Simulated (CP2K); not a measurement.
**Single-point calculation of Ga2O3**

System: Ga2O3 (C2/m, 10 atoms in the cell).
Method: DFT, PBE, Gaussian and plane waves, basis DZVP-MOLOPT-SR-GTH, GTH potentials (CP2K 2026.2).

The structure derives from an entry of the Crystallography Open Database. The geometry comes from this level: r2SCAN (a point of a series of volumes). It belongs to a series of runs on one base structure; here: volume -12%.

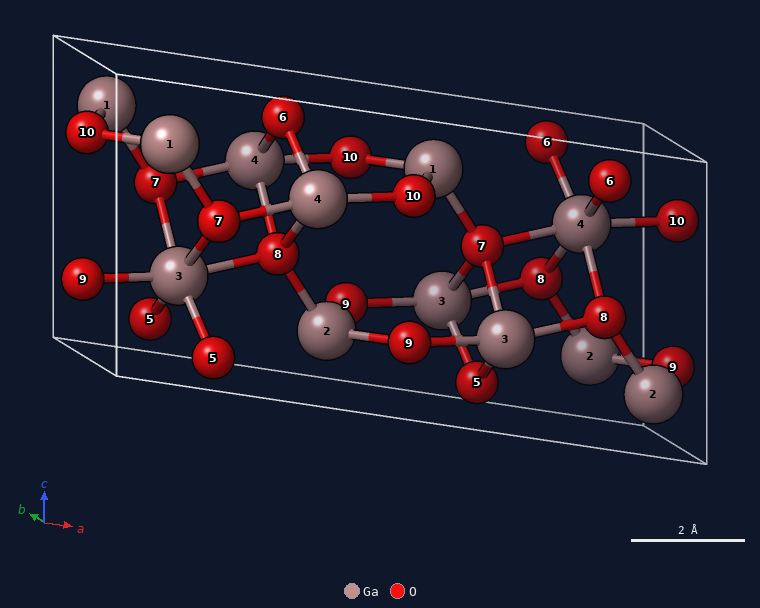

The structure (ball-and-stick view of the cell 2 times as large as that of the calculation, set on its symmetry axes, seen slightly off an axis; atoms are numbered from 1 in the order of the input). Near neighbours in the crystal (not all of them lie inside the picture): Ga has 4 O at 1.76 to 1.79 Å; Ga has 6 O at 1.86 to 1.99 Å; O has 3 Ga at 1.76 to 1.86 Å; O has 4 Ga at 1.79 to 1.99 Å.

### Input
```
&GLOBAL
 PROJECT run
 RUN_TYPE ENERGY_FORCE
 PRINT_LEVEL LOW
&END GLOBAL
&FORCE_EVAL
 METHOD QS
 STRESS_TENSOR ANALYTICAL
 &DFT
  BASIS_SET_FILE_NAME BASIS_MOLOPT
  POTENTIAL_FILE_NAME GTH_POTENTIALS
  &QS
   EXTRAPOLATION USE_GUESS
  &END QS
  &MGRID
   CUTOFF 500
   REL_CUTOFF 50
  &END MGRID
  &XC
   &XC_FUNCTIONAL PBE
   &END XC_FUNCTIONAL
  &END XC
  &KPOINTS
   SCHEME MONKHORST-PACK 5 5 5
   SYMMETRY F
   FULL_GRID F
  &END KPOINTS
  &SCF
   ADDED_MOS 16
   EPS_SCF 1e-6
   MAX_SCF 80
   &DIAGONALIZATION
   &END DIAGONALIZATION
   &MIXING
    METHOD BROYDEN_MIXING
    ALPHA 0.3
   &END MIXING
   &SMEAR
    METHOD FERMI_DIRAC
    ELECTRONIC_TEMPERATURE [K] 232
   &END SMEAR
   &PRINT
    &ITERATION_INFO
    &END ITERATION_INFO
   &END PRINT
  &END SCF
 &END DFT
 &SUBSYS
  &CELL
   A 6.04958110 0.00000000 0.00000000
   B 5.34855412 2.82672961 0.00000000
   C -1.28925372 -0.31973403 5.40523396
  &END CELL
  &COORD
   SCALED
   Ga 0.09050770 0.09050770 0.79476906
   Ga 0.90949230 0.90949230 0.20523094
   Ga 0.65874253 0.65874253 0.31444114
   Ga 0.34125747 0.34125747 0.68555886
   O 0.16420781 0.16420781 0.10912949
   O 0.83579219 0.83579219 0.89087051
   O 0.17334533 0.17334533 0.56353632
   O 0.82665467 0.82665467 0.43646368
   O 0.49629669 0.49629669 0.25625163
   O 0.50370331 0.50370331 0.74374837
  &END COORD
  &KIND Ga
   BASIS_SET DZVP-MOLOPT-SR-GTH
   POTENTIAL GTH-PBE
  &END KIND
  &KIND O
   BASIS_SET DZVP-MOLOPT-SR-GTH
   POTENTIAL GTH-PBE
  &END KIND
 &END SUBSYS
 &PRINT
  &STRESS_TENSOR
  &END STRESS_TENSOR
  &FORCES
  &END FORCES
 &END PRINT
&END FORCE_EVAL
```

Run on 2 threads of Arm Neoverse V1, 24 GiB of memory available, shared host.

Launch command:
```bash
cp2k.psmp -i run.inp
```

### Output
```
40qa1r

 CP2K| version string:                                       CP2K version 2026.2
 CP2K|            -lib tblite libvori libbqb
 CP2K| Input file name                                                   run.inp

 GLOBAL| Force Environment number                                              1
 GLOBAL| Cholesky decomposition library                                ScaLAPACK
 GLOBAL| Direct generalized diagonalization requested                          F
 GLOBAL| Matrix multiplication library                                 ScaLAPACK

 GENERATE|  Preliminary Number of Bonds generated:                             0
 GENERATE|  Achieved consistency in connectivity generation.

 *******************************************************************************
 *******************************************************************************
 **                                                                           **
 **     #####                         ##              ##                      **
 **    ##   ##            ##          ##              ##                      **
 **   ##     ##                       ##            ######                    **
 **   ##     ##  ##   ##  ##   #####  ##  ##   ####   ##    #####    #####    **
 **   ##     ##  ##   ##  ##  ##      ## ##   ##      ##   ##   ##  ##   ##   **
 **   ##  ## ##  ##   ##  ##  ##      ####     ###    ##   ######   ######    **
 **    ##  ###   ##   ##  ##  ##      ## ##      ##   ##   ##       ##        **
 **     #######   #####   ##   #####  ##  ##  ####    ##    #####   ##        **
 **           ##                                                    ##        **
 **                                                                           **
 **                                                ... make the atoms dance   **
 **                                                                           **
 **                      J. Chem. Phys. 152, 194103 (2020)                    **
 **                                                                           **
 *******************************************************************************

 TOTAL NUMBERS AND MAXIMUM NUMBERS

  Total number of            - Atomic kinds:                                   2
                             - Atoms:                                         10
                             - Shell sets:                                    10
                             - Shells:                                        58
                             - Primitive Cartesian functions:                 54
                             - Cartesian basis functions:                    204
                             - Spherical basis functions:                    178

  Maximum angular momentum of- Orbital basis functions:                        3
                             - Local part of the GTH pseudopotential:          2
                             - Non-local part of the GTH pseudopotential:      4

 SCF PARAMETERS         Density guess:                                    ATOMIC
                        --------------------------------------------------------
                        max_scf:                                              80
                        max_scf_history:                                       0
                        max_diis:                                              4
                        --------------------------------------------------------
                        eps_scf:                                        1.00E-06
                        eps_scf_history:                                0.00E+00
                        eps_diis:                                       1.00E-01
                        eps_eigval:                                     1.00E-05
                        --------------------------------------------------------
                        level_shift [a.u.]:                             0.000000
                        added MOs                                        16    0
                        --------------------------------------------------------
                        Mixing method:                            BROYDEN_MIXING
                                                charge density mixing in g-space
                        --------------------------------------------------------
                        Smear method:                                FERMI_DIRAC
                        Electronic temperature [K]:                        232.0
                        Electronic temperature [a.u.]:                  7.35E-04
                        Accuracy threshold:                             1.00E-10
                        --------------------------------------------------------
                        No outer SCF

 Extrapolation method: initial_guess

 Number of electrons:                                                         88
 Number of occupied orbitals:                                                 44
 Number of molecular orbitals:                                                60

 Number of orbital functions:                                                178
 Number of independent orbital functions:                                    178

 SCF WAVEFUNCTION OPTIMIZATION

  ------------------------------------------------------------------------------
     1 NoMix/Diag. 0.30E+00    4.0     2.03463126      -395.7493503720 -3.96E+02
     2 Broy./Diag. 0.30E+00    5.8     0.21852926      -385.2486736152  1.05E+01
     3 Broy./Diag. 0.30E+00    5.8     0.08276307      -392.8534193031 -7.60E+00
     4 Broy./Diag. 0.30E+00    5.8     0.00914074      -394.7846049594 -1.93E+00
     5 Broy./Diag. 0.30E+00    5.8     0.00592436      -394.7140187061  7.06E-02
     6 Broy./Diag. 0.30E+00    5.8     0.00123929      -394.7372857011 -2.33E-02
     7 Broy./Diag. 0.30E+00    5.8     0.00023219      -394.7053558248  3.19E-02
     8 Broy./Diag. 0.30E+00    5.8     0.00016022      -394.7039048482  1.45E-03
     9 Broy./Diag. 0.30E+00    5.8     0.00006827      -394.7069095992 -3.00E-03
    10 Broy./Diag. 0.30E+00    5.8     0.00000620      -394.7074132206 -5.04E-04
    11 Broy./Diag. 0.30E+00    5.8     0.00000368      -394.7073529258  6.03E-05
    12 Broy./Diag. 0.30E+00    5.8     0.00000135      -394.7073614716 -8.55E-06
    13 Broy./Diag. 0.30E+00    5.8     0.00000044      -394.7073655037 -4.03E-06

  *** SCF run converged in    13 steps ***

  Electronic density on regular grids:        -87.9999998489        0.0000001511
  Core density on regular grids:               87.9999999952       -0.0000000048
  Total charge density on r-space grids:        0.0000001462
  Total charge density g-space grids:           0.0000001462

  Overlap energy of the core charge distribution:               0.00000022789468
  Self energy of the core charge distribution:               -638.33291439060883
  Core Hamiltonian energy:                                    191.07489480202256
  Hartree energy:                                             115.44923442984111
  Exchange-correlation energy:                                -62.89858057289254
  Electronic entropic energy:                                  -0.00000000000000
  Fermi energy:                                                 0.31593044187180

  Total energy:                                              -394.70736550374306
  Total energy (extrapolated to T->0):                       -394.70736550374306

 ENERGY| Total FORCE_EVAL ( QS ) energy [hartree]           -394.707345802976704

 FORCES| Atomic forces [hartree/bohr]
 FORCES|   Atom     x               y               z               |f|
 FORCES|      1  1.03557644E-02  2.56822144E-03 -2.53502990E-03   1.09664942E-02
 FORCES|      2 -1.03557531E-02 -2.56821759E-03  2.53503321E-03   1.09664834E-02
 FORCES|      3 -9.56414737E-04 -2.37280688E-04  7.42240351E-03   7.48752998E-03
 FORCES|      4  9.56421884E-04  2.37296213E-04 -7.42237162E-03   7.48749977E-03
 FORCES|      5  2.42902677E-02  6.02392151E-03  1.88020489E-03   2.50966115E-02
 FORCES|      6 -2.42902624E-02 -6.02392929E-03 -1.88021936E-03   2.50966093E-02
 FORCES|      7 -1.68867428E-03 -4.18794264E-04 -1.01523377E-02   1.03003383E-02
 FORCES|      8  1.68865613E-03  4.18782283E-04  1.01523138E-02   1.03003114E-02
 FORCES|      9  1.45618512E-02  3.61134248E-03  5.25835454E-03   1.58977859E-02
 FORCES|     10 -1.45618567E-02 -3.61134207E-03 -5.25835158E-03   1.58977899E-02
 FORCES| Sum     1.00005552E-10  2.67730161E-11 -1.50398681E-10
 FORCES| Total atomic force                                       1.82586057E-10

 STRESS| Analytical stress tensor [bar]
 STRESS|                        x                   y                   z
 STRESS|      x        5.02877234528E+05  -6.71312769401E+03   7.67025717098E+03
 STRESS|      y       -6.71312769401E+03   5.28278880156E+05   1.90193352534E+03
 STRESS|      z        7.67025717098E+03   1.90193352534E+03   4.89957097941E+05
 STRESS| 1/3 Trace                                             5.07037737542E+05
 STRESS| Determinant                                           1.30106544050E+17

 STRESS| Eigenvectors and eigenvalues of the analytical stress tensor [bar]
 STRESS|                        1                   2                   3
 STRESS| Eigenvalues   4.85883133481E+05   5.05286194860E+05   5.29943884285E+05
 STRESS|      x          -0.444746505352      0.862698593024     -0.240731559151
 STRESS|      y          -0.110297691454      0.213976874850      0.970591735123
 STRESS|      z           0.888839110996      0.458219417554     -0.000011804085
```

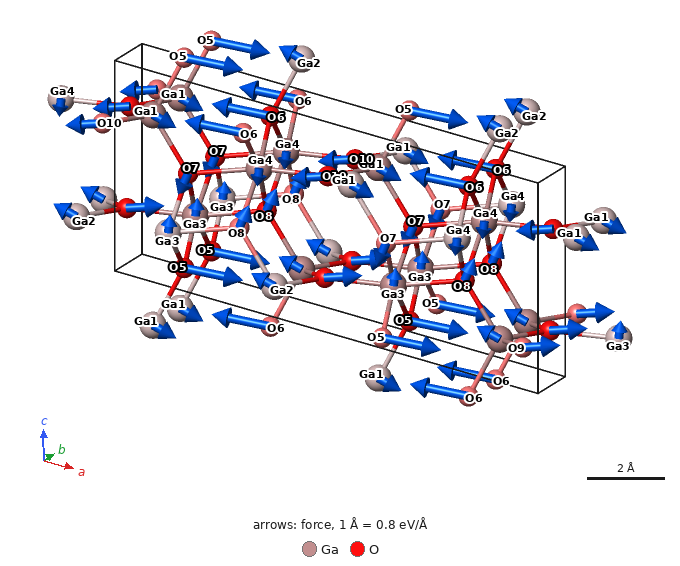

Forces on the atoms as blue arrows (ball-and-stick view of the cell 2 times as large as that of the calculation, set on its symmetry axes, seen slightly off an axis; neighbours outside the cell are drawn fainter; atoms are numbered from 1 in the order of the input). The largest act on O5, O6 (1.29 eV/Å); O9, O10 (0.82 eV/Å); Ga1, Ga2 (0.56 eV/Å); O7, O8 (0.53 eV/Å). The geometry is not a stationary point of this energy.

### Summary

| quantity | value |
| --- | --- |
| outcome | converged |
| space group (tolerance 0.01 Å) | C2/m (12) |
| free energy | −10740.5339 eV |
| pressure | 50.70 GPa |
| largest force (length of the vector) | 1.291 eV/Å |
| wall time | 90 s (CPU time 2.6 min) |
| peak memory | 0.83 GiB |

### Notes

The cell is under a pressure of 51 GPa at this level, so it is not at its volume of zero pressure.
